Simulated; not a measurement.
**Nudged elastic band of Si32O (part 1 of 4)**

Si32O (defect cell, 33 atoms in the cell), computed with DFT PBEsol, scalar-relativistic, plane waves, PAW, no spin polarisation.

The structure derives from a Materials Project entry. It belongs to a series of runs on one base structure; here: climbing-image band for the jump of O by 0.82 A.

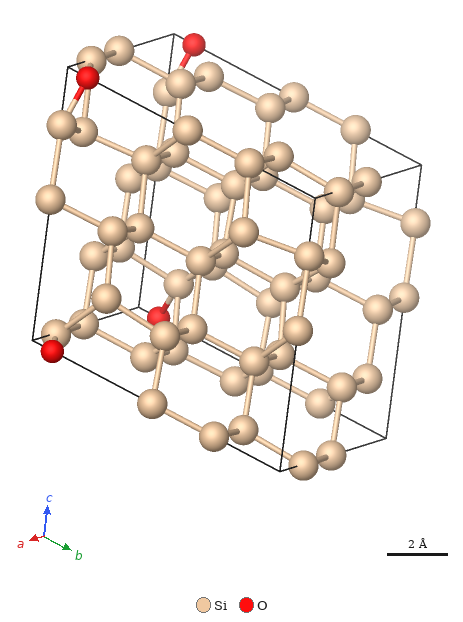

The structure as given in the input (ball-and-stick view of the cell of the calculation, seen slightly off an axis).

**Input file**
```yaml
crystal:
  lattice:
    - [-5.4338342764, 5.4338342764, -5.4338342764]
    - [5.4338342764, -5.4338342764, -5.4338342764]
    - [-5.4338342764, -5.4338342764, 5.4338342764]
  atoms:
    - { symbol: Si, position: [0.5010403178, 0.0010403048, 0.2475627706] }
    - { symbol: Si, position: [0.2475787904, 1.0010564334, 0.5011204345] }
    - { symbol: Si, position: [0.9991018012, 1.0052152915, 0.7894274202] }
    - { symbol: Si, position: [0.7521947834, 0.7537165671, 0.2542155728] }
    - { symbol: Si, position: [0.7896198194, 1.0052798543, 0.9991452807] }
    - { symbol: Si, position: [0.4790873012, 0.7281406783, 0.4790717276] }
    - { symbol: Si, position: [0.2542069717, 0.7537333517, 0.7522370355] }
    - { symbol: Si, position: [-0.0011281862, 0.4984495474, 0.254564324] }
    - { symbol: Si, position: [1.0001170631, 0.733936796, 1.0001284839] }
    - { symbol: Si, position: [0.7472256058, 0.5006474557, 0.499547796] }
    - { symbol: Si, position: [0.4995419009, 0.5006687758, 0.7472740841] }
    - { symbol: Si, position: [0.2181088917, 0.2245543045, 0.2181489559] }
    - { symbol: Si, position: [0.2544862297, 0.4983854842, -0.0011394502] }
    - { symbol: Si, position: [0.9995445791, 0.249761799, 0.5186000575] }
    - { symbol: Si, position: [0.7450031464, 0.2443739842, 0.7449878893] }
    - { symbol: Si, position: [0.5185752152, 0.2497218292, -0.0004519087] }
    - { symbol: Si, position: [0.7467828758, 0.251422021, 0.5002034311] }
    - { symbol: Si, position: [0.5002449881, 0.2514507334, 0.7468343223] }
    - { symbol: Si, position: [0.2774659838, 0.2596115467, 0.0009415669] }
    - { symbol: Si, position: [-0.0001170631, -0.00068299, 0.5144649526] }
    - { symbol: Si, position: [0.0009690988, 0.2596832057, 0.2775316355] }
    - { symbol: Si, position: [0.7187849843, -0.019717117, 0.7187768723] }
    - { symbol: Si, position: [0.5144689247, -0.0007368121, -0.0001284839] }
    - { symbol: Si, position: [0.2457846583, 0.7502597717, 0.4989954331] }
    - { symbol: Si, position: [0.2453987485, -0.0057772047, 0.245448353] }
    - { symbol: Si, position: [0.0003580888, 0.7466003184, 0.7538989069] }
    - { symbol: Si, position: [0.7539049639, 0.7466017525, 0.0003797657] }
    - { symbol: Si, position: [0.4863005261, 0.4831957588, 0.4863209384] }
    - { symbol: Si, position: [0.4989322552, 0.750238201, 0.2457382007] }
    - { symbol: Si, position: [0.2531489527, 0.5043092166, 0.7526921997] }
    - { symbol: Si, position: [0.000291186, 0.4845539293, 0.000334434] }
    - { symbol: Si, position: [0.7526570393, 0.5042891233, 0.2531673993] }
    - { symbol: O, position: [-0.0021209031, 0.0800089653, -0.002117296] }
basis:
  ecutwfc: 420
  xc_grid: 2
kpoints:
  mp_grid: { grid: [2, 2, 2], shift: [0.5, 0.5, 0.5] }
hamiltonian:
  xc: pbesol
scf:
  occupations: { method: gaussian, width: 0.02 }
output:
  forces: true
neb:
  images: 5
  f_tol: 0.05
  max_iterations: 70
  order_check: false
  final_atoms:
    - { symbol: Si, position: [0.4989322552, -0.0013059458, 0.2531940545] }
    - { symbol: Si, position: [0.2531489527, 0.9988397362, 0.500456753] }
    - { symbol: Si, position: [1.0009690988, 0.9912858931, 0.7234374633] }
    - { symbol: Si, position: [0.7467828758, 0.7453608548, 0.2465794447] }
    - { symbol: Si, position: [0.7187849843, 0.9885021013, 1.000008112] }
    - { symbol: Si, position: [0.5144689247, 0.7652057368, 0.5145974086] }
    - { symbol: Si, position: [0.2457846583, 0.7455248866, 0.7467892252] }
    - { symbol: Si, position: [0.0003580888, 0.5037577703, 0.2464591818] }
    - { symbol: Si, position: [1.000291186, 0.7657372567, 0.9999567521] }
    - { symbol: Si, position: [0.7526570393, 0.498367916, 0.49948964] }
    - { symbol: Si, position: [0.5002449881, 0.4987942546, 0.7534106658] }
    - { symbol: Si, position: [0.2774659838, 0.2678544371, 0.2765244169] }
    - { symbol: Si, position: [0.2453987485, 0.5011759532, -4.96045e-05] }
    - { symbol: Si, position: [0.9998829369, 0.2505659269, 0.4854179843] }
    - { symbol: Si, position: [0.7539049639, 0.2573032114, 0.7535251982] }
    - { symbol: Si, position: [0.4863005261, 0.2531047673, -2.04123e-05] }
    - { symbol: Si, position: [0.7521947834, 0.2484782162, 0.4979792106] }
    - { symbol: Si, position: [0.4995419009, 0.248873125, 0.7522678168] }
    - { symbol: Si, position: [0.2181088917, 0.2435545873, -4.00642e-05] }
    - { symbol: Si, position: [-0.0004554209, -0.0002172199, 0.4809445216] }
    - { symbol: Si, position: [-0.0008981988, 0.2438865098, 0.2096743811] }
    - { symbol: Si, position: [0.7896198194, 0.0343399651, 0.7904745387] }
    - { symbol: Si, position: [0.4790873012, 0.0009466229, 1.55736e-05] }
    - { symbol: Si, position: [0.2542069717, 0.7504736199, 0.5019699362] }
    - { symbol: Si, position: [0.2544862297, 0.0061007455, 0.2556256799] }
    - { symbol: Si, position: [-0.0011281862, 0.7504222665, 0.7443074898] }
    - { symbol: Si, position: [0.7450031464, 0.7506291622, 1.52571e-05] }
    - { symbol: Si, position: [0.5185752152, 0.518853386, 0.5190271239] }
    - { symbol: Si, position: [0.5010403178, 0.750000013, 0.2534775472] }
    - { symbol: Si, position: [0.2475787904, 0.496522357, 0.7464583559] }
    - { symbol: Si, position: [0.0001170631, 0.5161802671, -1.14208e-05] }
    - { symbol: Si, position: [0.7472256058, 0.4965781501, 0.2476778097] }
    - { symbol: O, position: [-0.0021209031, 0.1678701317, -3.6071e-06] }
```

Run on 8 threads of Intel Xeon (Granite Rapids), 32 GiB of memory available, shared host.

Run as:
```bash
dft run input.yaml --threads 8 --pin off --max-ram 20480MiB --backend cpu --events-out ev --progress --plain --runs-dir out
```

**What the program printed**
```
Warning: neb: disabling space-group detection — the band's intermediate images generally break the endpoint symmetry, so no spatial operation reduces the k-mesh or symmetrises the density, except that a semilocal band can use its path's symmetry ahead of convergence; time reversal is kept, so that k and −k are solved as one point where they differ and the mesh holds both, and exact exchange and, on two spinor components, a DFT+U term hold to it where the run has them: on two components no moment then forms, and a state that bears one, which a typed moment (crystal.atoms[].spin; refused beside efield: under a hybrid functional) reaches, can lie lower, under hf by electronvolts; crystal.symmetry.detect: false (a key that needs symmetry detection or time reversal refuses this as the deck is read) with time_reversal: false beside it drops time reversal too
Engine: dft, x86_64-unknown-linux-gnu
Pseudopotentials: kind: paw
Pseudopotential: Si, paw, valence charge 4, recommended cutoff 420 eV (normal), Si.paw
Pseudopotential: O, paw, valence charge 6, recommended cutoff 420 eV (normal), O.paw
Functional definition: PBEsol
  exchange = pbesol_x
  correlation = pbesol_c
parallel-image band execution: 5 concurrent image workers
NEB image 0
Crystal: 33 atoms, lattice volume = 641.770 Å³
Basis set: ecut = 420 eV, 12527 PW (Γ), exchange–correlation on 128×128×128 points (8 copies of the dense FFT grid, shifted against one another)
Bands: 100, of which v1, the nominal top of the filled ones, is band 67 counted from 1 (66 counted from 0)
Symmetry: 1 space group operations
k-points: 4 of 8 (time reversal used)
Non-local potential: Si, projectors of the file, l = 0: 2, l = 1: 2, l = 2: 2
Non-local potential: O, projectors of the file, l = 0: 2, l = 1: 2, l = 2: 1
PAW form: soft (Blöchl's): semilocal exchange-correlation on the pseudo side does not see the compensation charge
PAW frozen core: Si, regenerated for the run's functional, and the local potential with it (the file was generated under x = pbe(κ = 0.804, μ = 0.2195149727645171), c = pbe(β = 0.06672455060314922))
PAW frozen core: O, regenerated for the run's functional, and the local potential with it (the file was generated under x = pbe(κ = 0.804, μ = 0.2195149727645171), c = pbe(β = 0.06672455060314922))
PAW one-centre angular grid: Si, 110 points (default); XC on 64 Gauss nodes
PAW one-centre angular grid: O, 110 points (default); XC on 64 Gauss nodes
Initial density: superposition of atomic densities (neutral atoms: chi_scale 0, normalization atom), corrected by the library's trained network
Initial wavefunctions: pseudopotential atomic-orbital guess
Functional: x = pbesol(κ = 0.804, μ = 0.12345679012345678), c = pbesol(β = 0.046)
SCF iter   1: F=—  HF=-20445.932666 eV  |F-HF|=—  |Δ(HF+E_count)|=         —  Δρ=6.08e-3  dr2=3.92e-1  ethr=1.77e-3  ⟨swp⟩=6.8  Hψ=1885  notcnv=0  defer=57
preconditioner: auto → Resta (q_TF=auto, 2.101 Å⁻¹)  ε∞=5.6  [insulator: Δε(μ)=0.068 eV  Ē_g=7.847 eV  σ=0.020 eV  W_gap=0.98  n_scr=86 (ndim 8)  ℏωp=16.8 eV  f_vac=0.000  D(μ)=2.12/eV (n_scr^D=0)  ε∞_Penn≈5.6]
SCF iter   2: F=—  HF=-20445.863795 eV  |F-HF|=—  |Δ(HF+E_count)|=   6.89e-2  Δρ=3.16e-3  dr2=7.72e-2  ethr=2.93e-4  ⟨swp⟩=3.0  Hψ=776  notcnv=0  defer=98
SCF iter   3: F=—  HF=-20445.850815 eV  |F-HF|=—  |Δ(HF+E_count)|=   1.30e-2  Δρ=1.59e-3  dr2=2.13e-2  ethr=5.76e-5  ⟨swp⟩=2.5  Hψ=606  notcnv=0  defer=98
SCF iter   4: F=—  HF=-20445.846640 eV  |F-HF|=—  |Δ(HF+E_count)|=   4.17e-3  Δρ=3.68e-4  dr2=1.20e-3  ethr=1.59e-5  ⟨swp⟩=2.0  Hψ=589  notcnv=0  defer=98
SCF iter   5: F=—  HF=-20445.846722 eV  |F-HF|=—  |Δ(HF+E_count)|=   8.22e-5  Δρ=1.01e-4  dr2=8.43e-5  ethr=8.97e-7  ⟨swp⟩=2.0  Hψ=452  notcnv=0  defer=98
SCF iter   6: F=—  HF=-20445.846951 eV  |F-HF|=—  |Δ(HF+E_count)|=   2.28e-4  Δρ=2.98e-5  dr2=9.94e-6  ethr=6.29e-8  ⟨swp⟩=2.0  Hψ=555  notcnv=0  defer=98
SCF iter   7: F=—  HF=-20445.846955 eV  |F-HF|=—  |Δ(HF+E_count)|=   4.46e-6  Δρ=1.08e-5  dr2=2.30e-6  ethr=7.42e-9  ⟨swp⟩=2.0  Hψ=454  notcnv=0  defer=98
SCF iter   8: F=—  HF=-20445.846955 eV  |F-HF|=—  |Δ(HF+E_count)|=   1.31e-7  Δρ=6.96e-6  dr2=1.15e-6  ethr=1.71e-9  ⟨swp⟩=2.0  Hψ=449  notcnv=0  defer=98
SCF iter   9: F=-20445.846955 eV  HF=-20445.846955 eV  |F-HF|=5.27e-8  |Δ(HF+E_count)|=   7.95e-8  Δρ=1.95e-6  dr2=7.22e-8  ethr=7.46e-11  ⟨swp⟩=3.0  Hψ=1239  notcnv=0
SCF 1 converged in 9 iterations: F = -20445.846955 eV  dr2 = 7.22e-8
  greatest PAW one-centre occupation: 0.875 electrons in one spin orbital (limit 2), on the O atom at site 32 (counted from 0), in its partial waves of l = 0
NSCF: frozen V_eff on 4 k-points
NEB image 6
SCF iter   1: F=—  HF=-20445.932565 eV  |F-HF|=—  |Δ(HF+E_count)|=         —  Δρ=6.08e-3  dr2=3.93e-1  ethr=1.77e-3  ⟨swp⟩=6.5  Hψ=1884  notcnv=0  defer=57
SCF iter   2: F=—  HF=-20445.863809 eV  |F-HF|=—  |Δ(HF+E_count)|=   6.88e-2  Δρ=3.17e-3  dr2=7.73e-2  ethr=2.93e-4  ⟨swp⟩=3.0  Hψ=776  notcnv=0  defer=98
SCF iter   3: F=—  HF=-20445.850814 eV  |F-HF|=—  |Δ(HF+E_count)|=   1.30e-2  Δρ=1.59e-3  dr2=2.13e-2  ethr=5.77e-5  ⟨swp⟩=2.5  Hψ=606  notcnv=0  defer=98
SCF iter   4: F=—  HF=-20445.846633 eV  |F-HF|=—  |Δ(HF+E_count)|=   4.18e-3  Δρ=3.68e-4  dr2=1.20e-3  ethr=1.59e-5  ⟨swp⟩=2.0  Hψ=589  notcnv=0  defer=98
SCF iter   5: F=—  HF=-20445.846734 eV  |F-HF|=—  |Δ(HF+E_count)|=   1.00e-4  Δρ=1.01e-4  dr2=8.44e-5  ethr=8.96e-7  ⟨swp⟩=2.0  Hψ=452  notcnv=0  defer=98
SCF iter   6: F=—  HF=-20445.846951 eV  |F-HF|=—  |Δ(HF+E_count)|=   2.17e-4  Δρ=2.98e-5  dr2=9.83e-6  ethr=6.30e-8  ⟨swp⟩=2.0  Hψ=555  notcnv=0  defer=98
SCF iter   7: F=—  HF=-20445.846955 eV  |F-HF|=—  |Δ(HF+E_count)|=   4.50e-6  Δρ=1.04e-5  dr2=2.06e-6  ethr=7.33e-9  ⟨swp⟩=2.0  Hψ=460  notcnv=0  defer=98
SCF iter   8: F=—  HF=-20445.846955 eV  |F-HF|=—  |Δ(HF+E_count)|=   1.56e-7  Δρ=6.98e-6  dr2=1.17e-6  ethr=1.54e-9  ⟨swp⟩=2.0  Hψ=449  notcnv=0  defer=98
SCF iter   9: F=-20445.846955 eV  HF=-20445.846955 eV  |F-HF|=5.41e-8  |Δ(HF+E_count)|=   8.50e-8  Δρ=1.94e-6  dr2=7.30e-8  ethr=7.46e-11  ⟨swp⟩=3.0  Hψ=1238  notcnv=0
SCF 2 converged in 9 iterations: F = -20445.846955 eV  dr2 = 7.30e-8
[... from here on the iterations of each SCF are left out, up to the last one ...]
NSCF: frozen V_eff on 4 k-points
NEB end point (image 0): max|allowed force component| = 1.447e-2 eV/Å (the criterion of neb.relax_end_points is 1.000e-2)
NEB end point (image 6): max|allowed force component| = 1.447e-2 eV/Å (the criterion of neb.relax_end_points is 1.000e-2)
NEB image 1
preconditioner: auto → Resta (q_TF=auto, 2.101 Å⁻¹)  ε∞=5.6  [insulator: Δε(μ)=0.074 eV  Ē_g=7.832 eV  σ=0.020 eV  W_gap=0.99  n_scr=86 (ndim 8)  ℏωp=16.8 eV  f_vac=0.000  D(μ)=0.95/eV (n_scr^D=0)  ε∞_Penn≈5.6]
SCF 3 converged in 7 iterations: F = -20445.703334 eV  dr2 = 4.48e-8
NEB image 2
preconditioner: auto → Resta (q_TF=auto, 2.101 Å⁻¹)  ε∞=5.6  [insulator: Δε(μ)=0.045 eV  Ē_g=7.826 eV  σ=0.020 eV  W_gap=0.89  n_scr=86 (ndim 8)  ℏωp=16.8 eV  f_vac=0.000  D(μ)=7.95/eV (n_scr^D=42)  ε∞_Penn≈5.6]
SCF 4 converged in 8 iterations: F = -20445.473693 eV  dr2 = 3.47e-8
NEB image 3
preconditioner: auto → Resta (q_TF=auto, 2.101 Å⁻¹)  ε∞=5.6  [insulator: Δε(μ)=0.034 eV  Ē_g=7.826 eV  σ=0.020 eV  W_gap=0.77  n_scr=86 (ndim 8)  ℏωp=16.8 eV  f_vac=0.000  D(μ)=13.78/eV (n_scr^D=78)  ε∞_Penn≈5.6]
SCF 5 converged in 7 iterations: F = -20445.371780 eV  dr2 = 8.97e-8
NEB image 4
preconditioner: auto → Resta (q_TF=auto, 2.101 Å⁻¹)  ε∞=5.6  [insulator: Δε(μ)=0.045 eV  Ē_g=7.826 eV  σ=0.020 eV  W_gap=0.89  n_scr=86 (ndim 8)  ℏωp=16.8 eV  f_vac=0.000  D(μ)=7.94/eV (n_scr^D=42)  ε∞_Penn≈5.6]
SCF 6 converged in 8 iterations: F = -20445.473693 eV  dr2 = 3.29e-8
NEB image 5
SCF 7 converged in 7 iterations: F = -20445.703334 eV  dr2 = 4.92e-8
NEB iter   1: max|band force component| = 4.361e-1 eV/Å  barrier→ = 0.4752 eV  barrier← = 0.4752 eV  CI = image 3  Δτ_max = 0.0379 Å  (55 SCF iters)
NEB image 1
Initial density: handed on by an earlier stage of this run
Initial wavefunctions: those handed on with the density
preconditioner: auto → Resta (q_TF=auto, 2.101 Å⁻¹)  ε∞=5.6  [insulator: Δε(μ)=0.044 eV  Ē_g=7.852 eV  σ=0.020 eV  W_gap=0.88  n_scr=86 (ndim 8)  ℏωp=16.8 eV  f_vac=0.000  D(μ)=8.65/eV (n_scr^D=42)  ε∞_Penn≈5.6]
SCF 8 converged in 6 iterations: F = -20445.735108 eV  dr2 = 3.56e-8
NEB image 2
preconditioner: auto → Resta (q_TF=auto, 2.101 Å⁻¹)  ε∞=5.6  [insulator: Δε(μ)=0.030 eV  Ē_g=7.848 eV  σ=0.020 eV  W_gap=0.71  n_scr=86 (ndim 8)  ℏωp=16.8 eV  f_vac=0.000  D(μ)=16.14/eV (n_scr^D=86)  ε∞_Penn≈5.6]
SCF 9 converged in 7 iterations: F = -20445.536367 eV  dr2 = 8.23e-9
NEB image 3
preconditioner: auto → Resta (q_TF=auto, 2.101 Å⁻¹)  ε∞=5.6  [insulator: Δε(μ)=0.026 eV  Ē_g=7.846 eV  σ=0.020 eV  W_gap=0.65  n_scr=86 (ndim 8)  ℏωp=16.8 eV  f_vac=0.000  D(μ)=18.26/eV (n_scr^D=134)  ε∞_Penn≈5.6]
SCF 10 converged in 6 iterations: F = -20445.446809 eV  dr2 = 3.81e-8
NEB image 4
preconditioner: auto → Resta (q_TF=auto, 2.101 Å⁻¹)  ε∞=5.6  [insulator: Δε(μ)=0.030 eV  Ē_g=7.848 eV  σ=0.020 eV  W_gap=0.71  n_scr=86 (ndim 8)  ℏωp=16.8 eV  f_vac=0.000  D(μ)=16.13/eV (n_scr^D=86)  ε∞_Penn≈5.6]
SCF 11 converged in 7 iterations: F = -20445.536364 eV  dr2 = 8.19e-9
NEB image 5
SCF 12 converged in 6 iterations: F = -20445.735106 eV  dr2 = 3.59e-8
NEB iter   2: max|band force component| = 1.786e-1 eV/Å  barrier→ = 0.4001 eV  barrier← = 0.4001 eV  CI = image 3  Δτ_max = 0.0220 Å  (32 SCF iters)
[... from here on the SCF iterations and repeated set-up lines of each step are left out, up to the last step ...]
NEB image 1
SCF 13 converged in 6 iterations: F = -20445.740570 eV  dr2 = 7.58e-9
NEB image 2
SCF 14 converged in 6 iterations: F = -20445.546973 eV  dr2 = 9.67e-9
NEB image 3
SCF 15 converged in 6 iterations: F = -20445.460820 eV  dr2 = 1.04e-8
NEB image 4
SCF 16 converged in 6 iterations: F = -20445.546978 eV  dr2 = 9.54e-9
NEB image 5
SCF 17 converged in 6 iterations: F = -20445.740572 eV  dr2 = 7.59e-9
NEB iter   3: max|band force component| = 1.962e-1 eV/Å  barrier→ = 0.3861 eV  barrier← = 0.3861 eV  CI = image 3  Δτ_max = 0.0110 Å  (30 SCF iters)
NEB image 1
SCF 18 converged in 6 iterations: F = -20445.747840 eV  dr2 = 8.24e-9
NEB image 2
SCF 19 converged in 6 iterations: F = -20445.555231 eV  dr2 = 1.69e-9
NEB image 3
SCF 20 converged in 6 iterations: F = -20445.464564 eV  dr2 = 1.43e-9
NEB image 4
SCF 21 converged in 6 iterations: F = -20445.555235 eV  dr2 = 1.55e-9
NEB image 5
SCF 22 converged in 6 iterations: F = -20445.747843 eV  dr2 = 7.97e-9
NEB iter   4: max|band force component| = 2.369e-1 eV/Å  barrier→ = 0.3824 eV  barrier← = 0.3824 eV  CI = image 3  Δτ_max = 0.0220 Å  (30 SCF iters)
NEB image 1
SCF 23 converged in 6 iterations: F = -20445.761963 eV  dr2 = 6.54e-9
NEB image 2
SCF 24 converged in 6 iterations: F = -20445.569257 eV  dr2 = 1.86e-8
NEB image 3
SCF 25 converged in 6 iterations: F = -20445.474110 eV  dr2 = 3.83e-9
NEB image 4
SCF 26 converged in 6 iterations: F = -20445.569262 eV  dr2 = 1.89e-8
NEB image 5
SCF 27 converged in 6 iterations: F = -20445.761966 eV  dr2 = 6.45e-9
NEB iter   5: max|band force component| = 2.985e-1 eV/Å  barrier→ = 0.3728 eV  barrier← = 0.3728 eV  CI = image 3  Δτ_max = 0.0440 Å  (30 SCF iters)
NEB image 1
SCF 28 converged in 6 iterations: F = -20445.782846 eV  dr2 = 1.92e-8
NEB image 2
SCF 29 converged in 6 iterations: F = -20445.599262 eV  dr2 = 3.53e-8
NEB image 3
SCF 30 converged in 6 iterations: F = -20445.499453 eV  dr2 = 6.93e-9
NEB image 4
SCF 31 converged in 6 iterations: F = -20445.599264 eV  dr2 = 3.80e-8
NEB image 5
SCF 32 converged in 6 iterations: F = -20445.782848 eV  dr2 = 1.88e-8
NEB iter   6: max|band force component| = 4.341e-1 eV/Å  barrier→ = 0.3475 eV  barrier← = 0.3475 eV  CI = image 3  Δτ_max = 0.0882 Å  (30 SCF iters)
NEB image 1
SCF 33 converged in 6 iterations: F = -20445.808974 eV  dr2 = 7.25e-8
NEB image 2
SCF 34 converged in 7 iterations: F = -20445.682162 eV  dr2 = 1.21e-8
NEB image 3
SCF 35 converged in 6 iterations: F = -20445.572251 eV  dr2 = 3.74e-8
NEB image 4
SCF 36 converged in 7 iterations: F = -20445.682161 eV  dr2 = 1.22e-8
NEB image 5
SCF 37 converged in 6 iterations: F = -20445.808976 eV  dr2 = 7.23e-8
NEB iter   7: max|band force component| = 6.444e-1 eV/Å  barrier→ = 0.2747 eV  barrier← = 0.2747 eV  CI = image 3  Δτ_max = 0.0885 Å  (32 SCF iters)
NEB image 1
SCF 38 converged in 6 iterations: F = -20445.812929 eV  dr2 = 8.25e-9
NEB image 2
SCF 39 converged in 7 iterations: F = -20445.764552 eV  dr2 = 8.53e-9
NEB image 3
SCF 40 converged in 7 iterations: F = -20445.665425 eV  dr2 = 4.12e-8
NEB image 4
SCF 41 converged in 7 iterations: F = -20445.764538 eV  dr2 = 8.53e-9
NEB image 5
SCF 42 converged in 6 iterations: F = -20445.812931 eV  dr2 = 8.21e-9
NEB iter   8: max|band force component| = 8.117e-1 eV/Å  barrier→ = 0.1815 eV  barrier← = 0.1815 eV  CI = image 3  Δτ_max = 0.1805 Å  (33 SCF iters)
NEB image 1
SCF 43 converged in 6 iterations: F = -20445.818017 eV  dr2 = 2.89e-8
NEB image 2
SCF 44 converged in 7 iterations: F = -20446.103863 eV  dr2 = 6.45e-8
NEB image 3
SCF 45 converged in 10 iterations: F = -20445.887985 eV  dr2 = 2.06e-9
NEB image 4
SCF 46 converged in 7 iterations: F = -20446.103712 eV  dr2 = 6.40e-8
NEB image 5
SCF 47 converged in 6 iterations: F = -20445.818020 eV  dr2 = 2.88e-8
NEB iter   9: max|band force component| = 1.300e0 eV/Å  barrier→ = 0.0289 eV  barrier← = 0.0289 eV  CI = image 1  Δτ_max = 0.1854 Å  (36 SCF iters)
NEB image 1
SCF 48 converged in 6 iterations: F = -20445.819508 eV  dr2 = 1.03e-8
NEB image 2
SCF 49 converged in 8 iterations: F = -20446.743363 eV  dr2 = 1.57e-8
NEB image 3
SCF 50 converged in 8 iterations: F = -20446.488315 eV  dr2 = 2.22e-8
NEB image 4
SCF 51 converged in 8 iterations: F = -20446.773365 eV  dr2 = 1.54e-8
NEB image 5
SCF 52 converged in 7 iterations: F = -20445.808785 eV  dr2 = 1.59e-8
NEB iter  10: max|band force component| = 2.147e0 eV/Å  barrier→ = 0.0382 eV  barrier← = 0.0382 eV  CI = image 5  Δτ_max = 0.1975 Å  (37 SCF iters)
NEB image 1
SCF 53 converged in 8 iterations: F = -20445.870130 eV  dr2 = 2.00e-8
NEB image 2
SCF 54 converged in 8 iterations: F = -20447.261581 eV  dr2 = 1.11e-8
NEB image 3
SCF 55 converged in 8 iterations: F = -20447.347177 eV  dr2 = 1.16e-8
NEB image 4
SCF 56 converged in 8 iterations: F = -20447.291287 eV  dr2 = 8.67e-9
NEB image 5
SCF 57 converged in 6 iterations: F = -20445.819813 eV  dr2 = 7.26e-8
```

Run time: the PBEsol path search behind this (33 atoms in its input) took 13 min of wall time on 8 threads of Intel Xeon 6975P-C (Granite Rapids). The machine was shared with other jobs. The program was a development build.
